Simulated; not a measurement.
# Two runs on Ga$_{3}$Sb

System: Ga$_{3}$Sb (I4/mmm, 4 atoms in the cell).
Method of run A: DFT PBEsol+D3(BJ), scalar-relativistic, plane waves, PAW, no spin polarisation.

The structure derives from a Materials Project entry. Text and figures count atoms from 1; the logs count them from 0 in places.

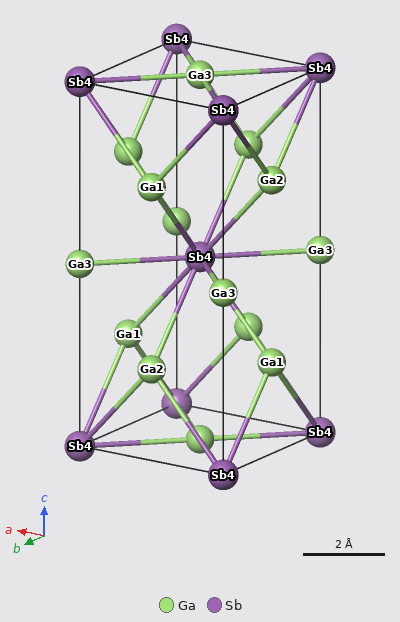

The structure as given in the input (ball-and-stick view of the cell 2 times as large as that of the calculation, set on its symmetry axes, seen at an oblique angle; atoms are numbered from 1 in the order of the input).

## Input file, run A
```yaml
crystal:
  lattice:
    - [-2.158799, 2.158799, 4.760484]
    - [2.158799, -2.158799, 4.760484]
    - [2.158799, 2.158799, -4.760484]
  atoms:
    - { symbol: Ga, position: [0.75, 0.25, 0.5] }
    - { symbol: Ga, position: [0.25, 0.75, 0.5] }
    - { symbol: Ga, position: [0.5, 0.5, 0.0] }
    - { symbol: Sb, position: [0.0, 0.0, 0.0] }
basis:
  ecutwfc: 420
kpoints:
  mp_grid: { grid: [14, 14, 14] }
hamiltonian:
  xc: pbesol
  dispersion: d3bj
scf:
  occupations: { method: gaussian, width: 0.1 }
output:
  forces: true
  stress: true
  eigenvalues: true
  populations: true
  write_density: true
  write_potential: true
  elf: true
  volumetric_format: npy
```

Command:
```bash
dft run input.yaml --threads 1 --pin off --max-ram 2560MiB --backend cpu --events-out ev --progress --plain --runs-dir out
```

Hardware: 1 thread of Intel Xeon (Granite Rapids), 192 GiB of memory available, shared host.

## Output, shortened to warnings, some set-up lines, iterations and results (run A)
```
Basis set: ecut = 420 eV, 1743 PW (Γ), exchange–correlation on 80×80×80 points (8 copies of the dense FFT grid, shifted against one another)
Symmetry: 16 space group operations
k-points: 244 of 2744
Initial density: superposition of atomic densities (neutral atoms: chi_scale 0, normalization atom), corrected by the library's trained network
[...]
SCF iter   1: F=—  HF=-17638.626643 eV  |F-HF|=—  |Δ(HF+E_count)|=         —  Δρ=1.91e-3  dr2=2.87e-3  ethr=1.77e-3  ⟨swp⟩=6.6  Hψ=32681  notcnv=0  defer=12
SCF iter   2: F=—  HF=-17638.623006 eV  |F-HF|=—  |Δ(HF+E_count)|=   3.64e-3  Δρ=1.15e-3  dr2=9.34e-4  ethr=5.31e-6  ⟨swp⟩=2.0  Hψ=15201  notcnv=0  defer=16
SCF iter   3: F=—  HF=-17638.622723 eV  |F-HF|=—  |Δ(HF+E_count)|=   2.82e-4  Δρ=5.06e-4  dr2=2.74e-4  ethr=1.73e-6  ⟨swp⟩=2.2  Hψ=13405  notcnv=0  defer=16
SCF iter   4: F=—  HF=-17638.622636 eV  |F-HF|=—  |Δ(HF+E_count)|=   8.75e-5  Δρ=1.67e-4  dr2=2.49e-5  ethr=5.07e-7  ⟨swp⟩=2.2  Hψ=14158  notcnv=0  defer=16
SCF iter   5: F=—  HF=-17638.622631 eV  |F-HF|=—  |Δ(HF+E_count)|=   4.34e-6  Δρ=4.53e-5  dr2=1.94e-6  ethr=4.62e-8  ⟨swp⟩=2.0  Hψ=14318  notcnv=0  defer=16
SCF iter   6: F=—  HF=-17638.622631 eV  |F-HF|=—  |Δ(HF+E_count)|=   7.31e-7  Δρ=3.23e-5  dr2=5.11e-7  ethr=3.59e-9  ⟨swp⟩=2.0  Hψ=14360  notcnv=0  defer=16
SCF iter   7: F=—  HF=-17638.622630 eV  |F-HF|=—  |Δ(HF+E_count)|=   3.28e-7  Δρ=1.52e-5  dr2=1.19e-7  ethr=9.45e-10  ⟨swp⟩=2.0  Hψ=13605  notcnv=0  defer=16
SCF iter   8: F=-17638.622630 eV  HF=-17638.622630 eV  |F-HF|=6.91e-11  |Δ(HF+E_count)|=   7.61e-8  Δρ=2.46e-6  dr2=5.10e-9  ethr=1.85e-10  ⟨swp⟩=11.3  Hψ=59037  notcnv=0
SCF 1 converged in 8 iterations: F = -17638.622630 eV  dr2 = 5.10e-9
SCF converged after 8 iterations
Free energy (F): -17638.622630 eV
Harris-Foulkes:  -17638.622630 eV  (|F-HF|=6.91e-11)
Internal energy: -17638.613218 eV  (E = F + TS)
E sigma→0 (E₀):  -17638.617924 eV
Entropy (-TS):   -0.009413 eV (-2.353 meV/atom)
Fermi energy:    9.359784 eV
--- Per-component energies (eV) ---
  E_band       = -290.866535
  E_kinetic    = 548.961391
  E_local      = -6980.339992  (includes V_loc(G=0)·N_el)
  E_nonlocal   = 1632.197693
  E_hartree    = 3242.326733
  E_xc         = -343.394615
  E_vxc        = -270.433071  (∫ρ·V_xc dr)
  E_paw        = -10335.250367  (= ΣΔE_a)
  E_vpaw       = -1705.907405  (= ΣTr[D̂ρ^β])
  E_aug_tail   = -0.000330  (compensation charges beyond the density's cutoff)
  E_ewald      = -5404.715273
  E_disp       = -1.319248  (pairwise vdW)
  E_core_change = 2.920790  (= ΣΔE_core)
  E_smearing   = -0.009413  (= −TS)
  E_closure    = -0.000000  (closes the sum)
  Σ components = -17638.622630   (vs F -17638.622630, Δ=0.00e0)
--- Forces (eV/Å), atoms counted from 1 ---
  atom   1  Ga    -0.00000000     0.00000000     0.00000000
  atom   2  Ga     0.00000000     0.00000000     0.00000000
  atom   3  Ga    -0.00000000     0.00000000     0.00000000
  atom   4  Sb    -0.00000000     0.00000000     0.00000000
  max |Σ_I F_I| component: 8.67e-18 eV/Å
--- Stress (GPa, compression-positive) ---
       -5.780002       0.000000       0.000000
        0.000000      -5.780002       0.000000
       -0.000000      -0.000000      -6.263135
  P = ⅓ Tr σ = -5.9410 GPa (-59.410 kbar)
--- Löwdin populations: 4 sites ---
  site symbol       q [e]
     0     Ga     13.0993
     1     Ga     13.0993
     2     Ga     13.1604
     3     Sb     14.5302
  spilling = 0.002051 (of n_electrons = 54.000000)
```

The input of run B differs as follows (lines with − go, lines with + come):
```diff
-  mp_grid: { grid: [14, 14, 14] }
+  mp_grid: { grid: [6, 6, 6] }
-  populations: true
-  write_density: true
-  write_potential: true
-  elf: true
-  volumetric_format: npy
```

What does this change do to the results?

The free energy of run B is 6.4 meV per atom lower, which measures how much it depends on this numerical setting. The pressure goes from −5.94 to −5.65 GPa. The SCF takes 7 iterations against 8. The irreducible k-points go from 244 to 30. On the same kind of shared host run B took about 0.1 times as long.

## Output, shortened to warnings, some set-up lines, iterations and results (run B)
```
Basis set: ecut = 420 eV, 1743 PW (Γ), exchange–correlation on 80×80×80 points (8 copies of the dense FFT grid, shifted against one another)
Symmetry: 16 space group operations
k-points: 30 of 216
Initial density: superposition of atomic densities (neutral atoms: chi_scale 0, normalization atom), corrected by the library's trained network
[...]
SCF iter   1: F=—  HF=-17638.651833 eV  |F-HF|=—  |Δ(HF+E_count)|=         —  Δρ=2.07e-3  dr2=2.66e-3  ethr=1.77e-3  ⟨swp⟩=6.9  Hψ=4059  notcnv=0  defer=2
SCF iter   2: F=—  HF=-17638.648323 eV  |F-HF|=—  |Δ(HF+E_count)|=   3.51e-3  Δρ=1.05e-3  dr2=6.74e-4  ethr=4.93e-6  ⟨swp⟩=2.0  Hψ=1854  notcnv=0  defer=2
SCF iter   3: F=—  HF=-17638.648146 eV  |F-HF|=—  |Δ(HF+E_count)|=   1.78e-4  Δρ=4.06e-4  dr2=1.37e-4  ethr=1.25e-6  ⟨swp⟩=2.0  Hψ=1727  notcnv=0  defer=2
SCF iter   4: F=—  HF=-17638.648112 eV  |F-HF|=—  |Δ(HF+E_count)|=   3.31e-5  Δρ=1.05e-4  dr2=9.54e-6  ethr=2.54e-7  ⟨swp⟩=2.1  Hψ=1620  notcnv=0  defer=2
SCF iter   5: F=—  HF=-17638.648114 eV  |F-HF|=—  |Δ(HF+E_count)|=   1.27e-6  Δρ=3.33e-5  dr2=8.80e-7  ethr=1.77e-8  ⟨swp⟩=2.0  Hψ=1754  notcnv=0  defer=2
SCF iter   6: F=—  HF=-17638.648113 eV  |F-HF|=—  |Δ(HF+E_count)|=   3.68e-7  Δρ=1.49e-5  dr2=1.14e-7  ethr=1.63e-9  ⟨swp⟩=2.0  Hψ=1763  notcnv=0  defer=2
SCF iter   7: F=-17638.648113 eV  HF=-17638.648113 eV  |F-HF|=3.35e-8  |Δ(HF+E_count)|=   5.12e-8  Δρ=4.55e-6  dr2=1.26e-8  ethr=1.85e-10  ⟨swp⟩=7.4  Hψ=3976  notcnv=0
SCF 1 converged in 7 iterations: F = -17638.648113 eV  dr2 = 1.26e-8
SCF converged after 7 iterations
Free energy (F): -17638.648113 eV
Harris-Foulkes:  -17638.648113 eV  (|F-HF|=3.35e-8)
Internal energy: -17638.642457 eV  (E = F + TS)
E sigma→0 (E₀):  -17638.645285 eV
Entropy (-TS):   -0.005656 eV (-1.414 meV/atom)
Fermi energy:    9.355488 eV
--- Per-component energies (eV) ---
  E_band       = -290.560863
  E_kinetic    = 549.064404
  E_local      = -6980.418216  (includes V_loc(G=0)·N_el)
  E_nonlocal   = 1631.813983
  E_hartree    = 3242.278483
  E_xc         = -343.582844
  E_vxc        = -270.647931  (∫ρ·V_xc dr)
  E_paw        = -10334.684207  (= ΣΔE_a)
  E_vpaw       = -1704.924666  (= ΣTr[D̂ρ^β])
  E_aug_tail   = -0.000330  (compensation charges beyond the density's cutoff)
  E_ewald      = -5404.715273
  E_disp       = -1.319248  (pairwise vdW)
  E_core_change = 2.920790  (= ΣΔE_core)
  E_smearing   = -0.005656  (= −TS)
  E_closure    = 0.000000  (closes the sum)
  Σ components = -17638.648113   (vs F -17638.648113, Δ=0.00e0)
--- Forces (eV/Å), atoms counted from 1 ---
  atom   1  Ga     0.00000000    -0.00000000     0.00000000
  atom   2  Ga     0.00000000    -0.00000000     0.00000000
  atom   3  Ga     0.00000000     0.00000000     0.00000000
  atom   4  Sb    -0.00000000     0.00000000     0.00000000
  max |Σ_I F_I| component: 1.04e-17 eV/Å
--- Stress (GPa, compression-positive) ---
       -4.724257       0.000000       0.000000
        0.000000      -4.724257       0.000000
       -0.000000      -0.000000      -7.488127
  P = ⅓ Tr σ = -5.6455 GPa (-56.455 kbar)
```

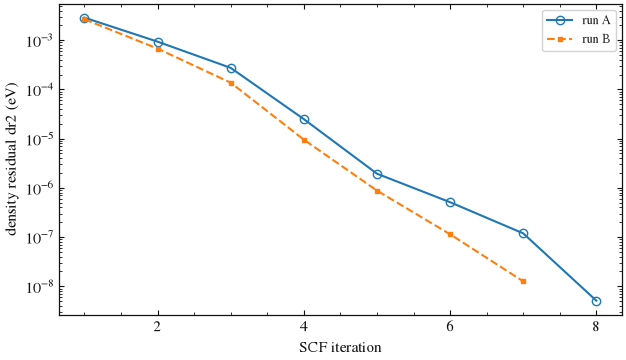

Convergence of the two runs: density residual dr2 against the SCF iteration. Run A takes 8 iterations in all, and run B takes 7.

## The two runs side by side

```tsv
quantity	run A	run B
outcome	converged	converged
free energy per atom (eV)	−4409.6557	−4409.6620
energy per atom, smearing taken to zero (eV)	−4409.6545	−4409.6613
gap on the mesh (eV)	0.00	0.00
pressure (GPa)	−5.94	−5.65
largest force (eV/Å)	0.000	0.000
SCF iterations	8	7
irreducible k-points	244	30
plane waves at Γ	1743	1743
wall time (shared host)	25 s	2.6 s
```

For run A: The cell is under a tension of 5.9 GPa at this level, so it is not at its volume of zero pressure. For run B: The cell is under a tension of 5.6 GPa at this level, so it is not at its volume of zero pressure.
